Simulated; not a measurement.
# K2HgO2: Wannier functions and tight-binding models, part 2 of 3

Where do the localised orbitals of K2HgO2 sit, how far are they spread, and how do the settings change that? Plan: PBE, anion s p, 6×6×6; PBE, anion s p, 4×4×4; PBE, anion s p, 8×8×8; PBE, anion p, 6×6×6; PBE, metal d and anion p, 6×6×6; PBE, metal d, 6×6×6; r2SCAN, anion s p, 6×6×6; r2SCAN, metal d, 6×6×6 (level, trial orbitals, Wannier mesh).

Plane waves, PAW; no spin-orbit coupling unless a run is so named. Earlier steps stand in the parts before.

### Step 5. PBE, anion p, 6×6×6

File input.yaml:

```yaml
crystal:
  lattice:
    - [-1.9496696053, 1.9496696053, 6.9774981144]
    - [1.9496696053, -1.9496696053, 6.9774981144]
    - [1.9496696053, 1.9496696053, -6.9774981144]
  atoms:
    - { symbol: K, position: [0.3301491368, 0.3301491368, 0.0] }
    - { symbol: K, position: [0.6698508632, 0.6698508632, 0.0] }
    - { symbol: Hg, position: [0.0, 0.0, 0.0] }
    - { symbol: O, position: [0.1410442179, 0.1410442179, 0.0] }
    - { symbol: O, position: [0.8589557821, 0.8589557821, 0.0] }
kpoints:
  mp_grid: { grid: [8, 8, 8] }
  band_path:
    path:
      - [[0.0, 0.0, 0.0], [1.111730754639e-17, -1.111730754639e-17, 0.5], [0.25, 0.25, 0.25], [1.209865007884e-17, 0.5, -1.209865007884e-17], [0.0, 0.0, 0.0], [0.5, 0.5, -0.5], [0.2695192261371, 0.7304807738629, -0.2695192261371]]
      - [[-0.2695192261371, 0.2695192261371, 0.2695192261371], [0.0, 0.0, 0.0]]
      - [[1.111730754639e-17, -1.111730754639e-17, 0.5], [-0.03903845227419, 0.03903845227419, 0.5]]
      - [[0.5, 0.5, -0.03903845227419], [0.5, 0.5, -0.5]]
    npoints: 10
hamiltonian:
  xc: pbe
scf:
  occupations: { method: fixed }
  n_extra_bands: 6
output:
  forces: false
  stress: false
  eigenvalues: true
  wannier:
    kmesh: [6, 6, 6]
    projections: [{ species: O, l: p, shell: 2 }]
    minimise: true
    write_hr: true
    conv_tol: 1.0e-08
    max_iter: 3000
```

On the command line:

```bash
dft run input.yaml --threads 2 --pin off --max-ram 20275MiB --backend cpu --events-out ev --progress --plain --runs-dir out
```

Output:

```text
basis.fft_grid_basis auto: the FFT boxes are laid along the combinations [[1, 0, 1], [0, 1, 1], [0, 0, 1]] of the cell's own vectors, 3.899, 3.899 and 7.503 Å long. The dense box has 27×27×54 points. Along the cell's own vectors, as sized, it would have 54×54×54, 4.00 times as many. Of the 16 symmetry operations that the crystal satisfies within crystal.symmetry.tolerance (time reversal apart; of a slab, those that keep its plane) the dense box along the cell's own vectors carries 16, and the one as laid loses 12 of those. basis.fft_grid_basis: typed keeps the cell's own vectors: state it where this run's energies or levels are differenced outside the engine with another run's, or held beside a run that keeps those vectors.
scf.n_extra_bands = 6 over 25 filled bands (N_el = 50.0): the run solves 31 bands
Engine: dft, x86_64-unknown-linux-gnu
Pseudopotentials: kind: paw
Pseudopotential: K, paw, valence charge 9, recommended cutoff 420 eV (normal), K.paw
Pseudopotential: Hg, paw, valence charge 20, recommended cutoff 420 eV (normal), Hg.paw
Pseudopotential: O, paw, valence charge 6, recommended cutoff 420 eV (normal), O.paw
Functional definition: PBE
  parameter kappa = 0.804
  parameter beta = 0.06672455060314922
  exchange = pbe_x(kappa = kappa, mu = beta*pi^2/3)
  correlation = pbe_c(beta = beta)
Crystal: 5 atoms, lattice volume = 106.092 Å³
Basis set: ecut = 420 eV, 2099 PW (Γ), FFT grids on a1+a3, a2+a3, a3
Bands: 31, of which v1, the nominal top of the filled ones, is band 25 counted from 1 (24 counted from 0)
Symmetry: 16 space group operations
Space group: I4/mmm (ITA 139), of the structure as read, at distance tolerance 4.7e-5 Å
k-points: 59 of 512
Non-local potential: K, projectors of the file, l = 0: 3, l = 1: 2, l = 2: 2
Non-local potential: Hg, projectors of the file, l = 0: 3, l = 1: 2, l = 2: 2, l = 3: 1
Non-local potential: O, projectors of the file, l = 0: 2, l = 1: 2, l = 2: 1
PAW form: soft (Blöchl's): semilocal exchange-correlation on the pseudo side does not see the compensation charge
PAW one-centre angular grid: K, 110 points (default); XC on 64 Gauss nodes
PAW one-centre angular grid: Hg, 590 points (default); XC on 64 Gauss nodes
PAW one-centre angular grid: O, 110 points (default); XC on 64 Gauss nodes
Initial density: superposition of atomic densities (neutral atoms: chi_scale 0, normalization atom), corrected by the library's trained network
Initial wavefunctions: pseudopotential atomic-orbital guess
Functional: x = pbe(κ = 0.804, μ = 0.2195149727645171), c = pbe(β = 0.06672455060314922)
SCF iter   1: F=—  HF=-18024.346762 eV  |F-HF|=—  |Δ(HF+E_count)|=         —  Δρ=9.41e-4  dr2=2.71e-4  ethr=1.77e-3  ⟨swp⟩=4.9  Hψ=6320  notcnv=0  defer=225
preconditioner: auto → Resta (q_TF=auto, 2.407 Å⁻¹)  ε∞=3.8  [insulator: Δε(μ)=2.236 eV  Ē_g=13.365 eV  n_scr=24 (ndim 8)  ℏωp=22.2 eV  f_vac=0.091  ε∞_Penn≈3.8]
SCF iter   2: F=—  HF=-18024.349310 eV  |F-HF|=—  |Δ(HF+E_count)|=   2.55e-3  Δρ=5.40e-4  dr2=7.81e-5  ethr=5.42e-7  ⟨swp⟩=2.9  Hψ=4048  notcnv=0  defer=236
SCF iter   3: F=—  HF=-18024.349619 eV  |F-HF|=—  |Δ(HF+E_count)|=   3.09e-4  Δρ=2.63e-4  dr2=3.73e-5  ethr=1.56e-7  ⟨swp⟩=2.0  Hψ=2985  notcnv=0  defer=234
SCF iter   4: F=—  HF=-18024.349668 eV  |F-HF|=—  |Δ(HF+E_count)|=   4.95e-5  Δρ=6.42e-5  dr2=2.07e-6  ethr=7.47e-8  ⟨swp⟩=2.0  Hψ=2452  notcnv=0  defer=236
SCF iter   5: F=—  HF=-18024.349675 eV  |F-HF|=—  |Δ(HF+E_count)|=   6.78e-6  Δρ=1.96e-5  dr2=3.79e-7  ethr=4.13e-9  ⟨swp⟩=2.0  Hψ=2749  notcnv=0  defer=236
SCF iter   6: F=-18024.349676 eV  HF=-18024.349676 eV  |F-HF|=4.34e-8  |Δ(HF+E_count)|=   9.00e-7  Δρ=5.41e-6  dr2=3.21e-8  ethr=2.00e-10  ⟨swp⟩=9.2  Hψ=7648  notcnv=0
SCF 1 converged in 6 iterations: F = -18024.349676 eV  dr2 = 3.21e-8
NSCF: frozen V_eff on 94 k-points
NSCF: frozen V_eff on 34 k-points
the Wannier pass solved 34 of the 216 points of its mesh, and has the states at the others by symmetry: states obtained by the crystal's operations at points that were solved too leave a residual of 4.31e-13 eV (read by the count's bands and the next), within 8.33e-6 eV
SCF converged after 6 iterations
Free energy (F): -18024.349676 eV
Harris-Foulkes:  -18024.349676 eV  (|F-HF|=4.34e-8)
Internal energy: -18024.349676 eV  (E = F + TS)
E sigma→0 (E₀):  -18024.349676 eV
Fermi energy:    5.797380 eV
--- Per-component energies (eV) ---
  E_band       = -717.986684
  E_kinetic    = 1462.045008
  E_local      = -5362.856212  (includes V_loc(G=0)·N_el)
  E_nonlocal   = 192.862830
  E_hartree    = 2170.156609
  E_xc         = -640.156217
  E_vxc        = -782.634580  (∫ρ·V_xc dr)
  E_paw        = -11822.158360  (= ΣΔE_a)
  E_vpaw       = -567.729605  (= ΣTr[D̂ρ^β])
  E_aug_tail   = 0.005649  (compensation charges beyond the density's cutoff)
  E_ewald      = -4024.248984
  E_smearing   = -0.000000  (= −TS)
  E_closure    = 0.000000  (closes the sum)
  Σ components = -18024.349676   (vs F -18024.349676, Δ=0.00e0)
--- Band table (eV; the first three rows and the last of 59) ---
  k-point 0: bands = ["-108.4777", "-57.0221", "-56.8633", "-56.8633", "-22.7785", "-22.6835", "-10.6708", "-10.0953", "-6.5758", "-6.2438", "-6.2438", "-6.1077", "-6.0345", "-6.0345", "-0.9321", "-0.4865", "-0.4865", "-0.4272", "-0.0896", "1.6401", "3.7896", "4.9305", "4.9305", "5.7974", "5.7974", "8.1191", "11.5873", "11.9070", "12.1106", "13.1577", "13.2465"]
  k-point 1: bands = ["-108.4777", "-57.0221", "-56.8634", "-56.8634", "-22.7662", "-22.6849", "-10.6900", "-10.1133", "-6.5520", "-6.2845", "-6.1737", "-6.1285", "-6.0575", "-6.0370", "-0.8840", "-0.5201", "-0.5049", "-0.3652", "-0.1218", "1.8111", "3.8098", "4.6604", "4.8469", "5.5939", "5.7359", "8.2870", "11.9858", "12.0015", "12.0388", "12.2871", "12.8638"]
  k-point 2: bands = ["-108.4777", "-57.0220", "-56.8637", "-56.8637", "-22.7368", "-22.6888", "-10.7071", "-10.1160", "-6.4803", "-6.3816", "-6.2114", "-6.1363", "-6.1131", "-6.0638", "-0.7952", "-0.5833", "-0.5474", "-0.2066", "-0.2037", "2.2967", "3.8553", "4.3780", "4.6603", "5.3612", "5.6283", "8.4938", "10.7247", "11.4977", "12.6043", "12.7225", "13.2164"]
  k-point 58: bands = ["-108.4777", "-57.0220", "-56.8633", "-56.8633", "-22.7774", "-22.6845", "-10.7251", "-10.0327", "-6.5224", "-6.2418", "-6.2418", "-6.1662", "-6.0362", "-6.0362", "-0.8572", "-0.4926", "-0.4926", "-0.4273", "-0.0895", "1.4063", "3.8025", "4.9793", "4.9793", "5.7756", "5.7756", "9.1149", "10.2046", "11.5563", "12.6288", "12.6288", "13.3251"]
Wannier search: line search 1 of at most 3000: gauge-dependent spread (as the search counts it) 0.2238613 Å², largest recent change 8.2e-3 Å² and fall left 6.2e-7 Å² against conv_tol 1.0e-8 Å², 0 stops escaped
```

Run time: 8.6 s. Hardware: 2 threads of AMD EPYC 7R13 (Zen 3), shared host; peak memory 0.73 GiB.

wannier.win names the bands that the functions span: 20-25 (counted from 1; 25 are filled).

The head of wannier.spreads.toml:

```toml
omega_i_ang2 = 10.647295597300854
omega_d_ang2 = 0.005877299778319475
omega_od_ang2 = 0.21798237223854544
omega_total_ang2 = 10.871155269317718
least_projectability = 0.47325679182586783
b_vectors_match_mmn = true
n_iter = 7
converged = true
rejected_fitted_steps = 0
```

The functions (centres in Å, on-site energies from the top of the filled bands):

```
n      x      y       z  spread (Å²)  on-site (eV)  nearest atoms  distance (Å)
1  0.000  0.000   1.227        2.608        -2.686             O4          0.74
2  0.000  0.000   1.812        1.414        -0.805             O4          0.16
3  0.000  0.000   1.812        1.414        -0.805             O4          0.16
4  0.000  0.000  12.728        2.608        -2.686             O5          0.74
5  0.000  0.000  12.143        1.414        -0.805             O5          0.16
6  0.000  0.000  12.143        1.414        -0.805             O5          0.16
```

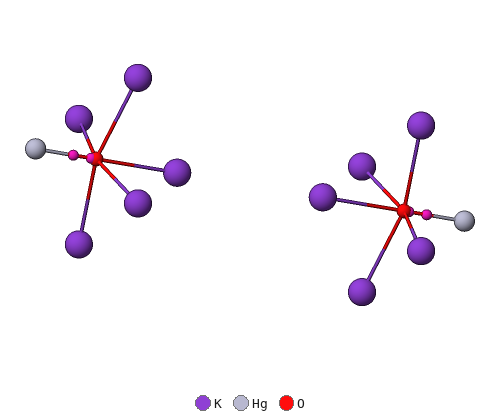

The centres of one cell as small magenta balls, with the atoms within 3.1 Å of them; no cell is drawn.

The largest hoppings ⟨m, 0|H|n, R⟩, one of each Hermitian pair (signs follow the phases of the functions):

```
m  n      R  distance (Å)  t (eV)
4  1  1 1 0          2.45   0.749
5  2  1 1 0          3.62  -0.490
6  3  1 1 0          3.62  -0.490
5  5  0 1 1          3.90   0.122
3  3  1 0 1          3.90   0.122
6  6  1 0 1          3.90   0.122
2  2  0 1 1          3.90   0.122
4  4  0 1 1          3.90  -0.118
```

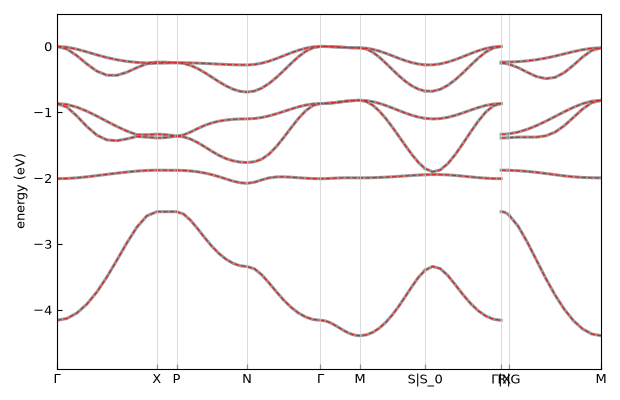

Computed bands near the gap (grey) and the bands interpolated from the model (red, dashed), from the top of the filled bands. Only the window of the computed bands is shown.

Along the path each interpolated band stays within 0.00, 0.00, 0.00, 0.00, 0.00, 0.00 eV of the nearest computed level, from the lowest band up.

### Step 6. PBE, metal d and anion p, 6×6×6

input.yaml, as its differences from that of step 5:

```diff
@@ -31,3 +31,3 @@
     kmesh: [6, 6, 6]
-    projections: [{ species: O, l: p, shell: 2 }]
+    projections: [{ species: Hg, l: d, shell: 5 }, { species: O, l: p, shell: 2 }]
     minimise: true
```

On the command line:

```bash
dft run input.yaml --threads 2 --pin off --max-ram 20275MiB --backend cpu --events-out ev --progress --plain --runs-dir out
```

Output:

```text
basis.fft_grid_basis auto: the FFT boxes are laid along the combinations [[1, 0, 1], [0, 1, 1], [0, 0, 1]] of the cell's own vectors, 3.899, 3.899 and 7.503 Å long. The dense box has 27×27×54 points. Along the cell's own vectors, as sized, it would have 54×54×54, 4.00 times as many. Of the 16 symmetry operations that the crystal satisfies within crystal.symmetry.tolerance (time reversal apart; of a slab, those that keep its plane) the dense box along the cell's own vectors carries 16, and the one as laid loses 12 of those. basis.fft_grid_basis: typed keeps the cell's own vectors: state it where this run's energies or levels are differenced outside the engine with another run's, or held beside a run that keeps those vectors.
scf.n_extra_bands = 6 over 25 filled bands (N_el = 50.0): the run solves 31 bands
[... 10 set-up lines as earlier in the session ...]
Crystal: 5 atoms, lattice volume = 106.092 Å³
Basis set: ecut = 420 eV, 2099 PW (Γ), FFT grids on a1+a3, a2+a3, a3
Bands: 31, of which v1, the nominal top of the filled ones, is band 25 counted from 1 (24 counted from 0)
[... 2 set-up lines as earlier in the session ...]
k-points: 59 of 512
[... 10 set-up lines as earlier in the session ...]
SCF iter   1: F=—  HF=-18024.346762 eV  |F-HF|=—  |Δ(HF+E_count)|=         —  Δρ=9.41e-4  dr2=2.71e-4  ethr=1.77e-3  ⟨swp⟩=4.9  Hψ=6320  notcnv=0  defer=225
preconditioner: auto → Resta (q_TF=auto, 2.407 Å⁻¹)  ε∞=3.8  [insulator: Δε(μ)=2.236 eV  Ē_g=13.365 eV  n_scr=24 (ndim 8)  ℏωp=22.2 eV  f_vac=0.091  ε∞_Penn≈3.8]
SCF iter   2: F=—  HF=-18024.349310 eV  |F-HF|=—  |Δ(HF+E_count)|=   2.55e-3  Δρ=5.40e-4  dr2=7.81e-5  ethr=5.42e-7  ⟨swp⟩=2.9  Hψ=4048  notcnv=0  defer=236
SCF iter   3: F=—  HF=-18024.349619 eV  |F-HF|=—  |Δ(HF+E_count)|=   3.09e-4  Δρ=2.63e-4  dr2=3.73e-5  ethr=1.56e-7  ⟨swp⟩=2.0  Hψ=2985  notcnv=0  defer=234
SCF iter   4: F=—  HF=-18024.349668 eV  |F-HF|=—  |Δ(HF+E_count)|=   4.95e-5  Δρ=6.42e-5  dr2=2.07e-6  ethr=7.47e-8  ⟨swp⟩=2.0  Hψ=2452  notcnv=0  defer=236
SCF iter   5: F=—  HF=-18024.349675 eV  |F-HF|=—  |Δ(HF+E_count)|=   6.78e-6  Δρ=1.96e-5  dr2=3.79e-7  ethr=4.13e-9  ⟨swp⟩=2.0  Hψ=2749  notcnv=0  defer=236
SCF iter   6: F=-18024.349676 eV  HF=-18024.349676 eV  |F-HF|=4.34e-8  |Δ(HF+E_count)|=   9.00e-7  Δρ=5.41e-6  dr2=3.21e-8  ethr=2.00e-10  ⟨swp⟩=9.2  Hψ=7648  notcnv=0
SCF 1 converged in 6 iterations: F = -18024.349676 eV  dr2 = 3.21e-8
NSCF: frozen V_eff on 94 k-points
NSCF: frozen V_eff on 34 k-points
the Wannier pass solved 34 of the 216 points of its mesh, and has the states at the others by symmetry: states obtained by the crystal's operations at points that were solved too leave a residual of 4.31e-13 eV (read by the count's bands and the next), within 8.33e-6 eV
SCF converged after 6 iterations
Free energy (F): -18024.349676 eV
Harris-Foulkes:  -18024.349676 eV  (|F-HF|=4.34e-8)
Internal energy: -18024.349676 eV  (E = F + TS)
E sigma→0 (E₀):  -18024.349676 eV
Fermi energy:    5.797380 eV
--- Per-component energies (eV) ---
  E_band       = -717.986684
  E_kinetic    = 1462.045008
  E_local      = -5362.856212  (includes V_loc(G=0)·N_el)
  E_nonlocal   = 192.862830
  E_hartree    = 2170.156609
  E_xc         = -640.156217
  E_vxc        = -782.634580  (∫ρ·V_xc dr)
  E_paw        = -11822.158360  (= ΣΔE_a)
  E_vpaw       = -567.729605  (= ΣTr[D̂ρ^β])
  E_aug_tail   = 0.005649  (compensation charges beyond the density's cutoff)
  E_ewald      = -4024.248984
  E_smearing   = -0.000000  (= −TS)
  E_closure    = 0.000000  (closes the sum)
  Σ components = -18024.349676   (vs F -18024.349676, Δ=0.00e0)
--- Band table (eV; the first three rows and the last of 59) ---
  k-point 0: bands = ["-108.4777", "-57.0221", "-56.8633", "-56.8633", "-22.7785", "-22.6835", "-10.6708", "-10.0953", "-6.5758", "-6.2438", "-6.2438", "-6.1077", "-6.0345", "-6.0345", "-0.9321", "-0.4865", "-0.4865", "-0.4272", "-0.0896", "1.6401", "3.7896", "4.9305", "4.9305", "5.7974", "5.7974", "8.1191", "11.5873", "11.9070", "12.1106", "13.1577", "13.2465"]
  k-point 1: bands = ["-108.4777", "-57.0221", "-56.8634", "-56.8634", "-22.7662", "-22.6849", "-10.6900", "-10.1133", "-6.5520", "-6.2845", "-6.1737", "-6.1285", "-6.0575", "-6.0370", "-0.8840", "-0.5201", "-0.5049", "-0.3652", "-0.1218", "1.8111", "3.8098", "4.6604", "4.8469", "5.5939", "5.7359", "8.2870", "11.9858", "12.0015", "12.0388", "12.2871", "12.8638"]
  k-point 2: bands = ["-108.4777", "-57.0220", "-56.8637", "-56.8637", "-22.7368", "-22.6888", "-10.7071", "-10.1160", "-6.4803", "-6.3816", "-6.2114", "-6.1363", "-6.1131", "-6.0638", "-0.7952", "-0.5833", "-0.5474", "-0.2066", "-0.2037", "2.2967", "3.8553", "4.3780", "4.6603", "5.3612", "5.6283", "8.4938", "10.7247", "11.4977", "12.6043", "12.7225", "13.2164"]
  k-point 58: bands = ["-108.4777", "-57.0220", "-56.8633", "-56.8633", "-22.7774", "-22.6845", "-10.7251", "-10.0327", "-6.5224", "-6.2418", "-6.2418", "-6.1662", "-6.0362", "-6.0362", "-0.8572", "-0.4926", "-0.4926", "-0.4273", "-0.0895", "1.4063", "3.8025", "4.9793", "4.9793", "5.7756", "5.7756", "9.1149", "10.2046", "11.5563", "12.6288", "12.6288", "13.3251"]
Wannier search: line search 1 of at most 3000: gauge-dependent spread (as the search counts it) 0.4051666 Å², largest recent change 3.9e-1 Å² and fall left 1.0e-4 Å² against conv_tol 1.0e-8 Å², 0 stops escaped
```

Run time: 9.3 s. Hardware: 2 threads of AMD EPYC 7R13 (Zen 3), shared host; peak memory 0.73 GiB.

wannier.win names the bands that the functions span: 15-25 (counted from 1; 25 are filled).

The head of wannier.spreads.toml:

```toml
omega_i_ang2 = 12.134298698711405
omega_d_ang2 = 0.005576006592808596
omega_od_ang2 = 0.39462576323384757
omega_total_ang2 = 12.534500468538061
least_projectability = 0.5030392505745185
b_vectors_match_mmn = true
n_iter = 15
converged = true
rejected_fitted_steps = 0
```

The functions (centres in Å, on-site energies from the top of the filled bands):

```
 n      x      y       z  spread (Å²)  on-site (eV)  nearest atoms  distance (Å)
 1  0.000  0.000   0.000        1.059        -5.548            Hg3          0.00
 2  0.000  0.000   0.000        0.741        -5.742            Hg3          0.00
 3  0.000  0.000   0.000        0.741        -5.742            Hg3          0.00
 4  0.000  0.000   0.000        1.059        -5.548            Hg3          0.00
 5  0.000  0.000   0.000        0.769        -6.004            Hg3          0.00
 6  0.000  0.000   1.676        1.702        -3.427             O4          0.29
 7  0.000  0.000   1.912        1.190        -1.117             O4          0.06
 8  0.000  0.000   1.912        1.190        -1.117             O4          0.06
 9  0.000  0.000  12.279        1.702        -3.427             O5          0.29
10  0.000  0.000  12.043        1.190        -1.117             O5          0.06
11  0.000  0.000  12.043        1.190        -1.117             O5          0.06
```

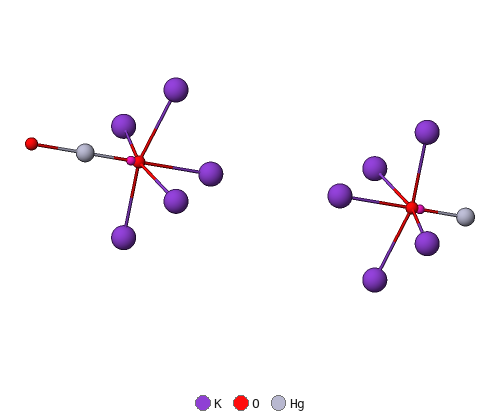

The centres of one cell as small magenta balls, with the atoms within 3.1 Å of them; no cell is drawn.

The largest hoppings ⟨m, 0|H|n, R⟩, one of each Hermitian pair (signs follow the phases of the functions):

```
 m  n      R  distance (Å)  t (eV)
 9  6  1 1 0          3.35   1.490
 2  7  0 0 0          1.91  -1.297
10  2  1 1 0          1.91   1.297
11  3  1 1 0          1.91   1.297
 3  8  0 0 0          1.91  -1.297
 1  6  0 0 0          1.68   0.777
 9  1  1 1 0          1.68  -0.777
 9  4  1 1 0          1.68   0.777
 4  6  0 0 0          1.68  -0.777
 1  4  0 0 0          0.00  -0.436
 1  1  1 0 1          3.90  -0.206
 4  4  0 1 1          3.90  -0.206
11  8  1 1 0          3.82  -0.181
10  7  1 1 0          3.82  -0.181
```

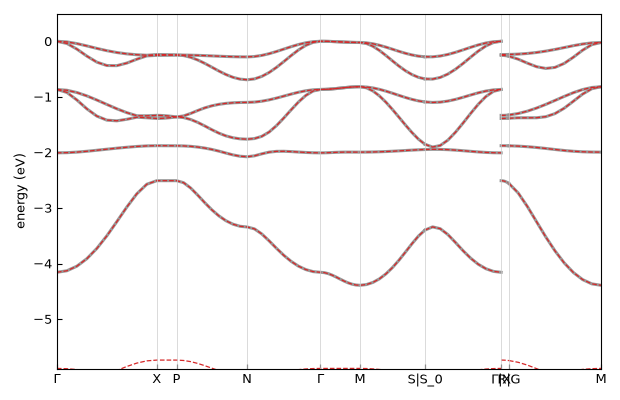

Computed bands near the gap (grey) and the bands interpolated from the model (red, dashed), from the top of the filled bands. Only the window of the computed bands is shown.

Along the path each interpolated band stays within 0.00, 0.00, 0.00, 0.00, 0.00, 0.00, 0.00, 0.00, 0.00, 0.00, 0.00 eV of the nearest computed level, from the lowest band up.

(Continued in part 3 of 3.)
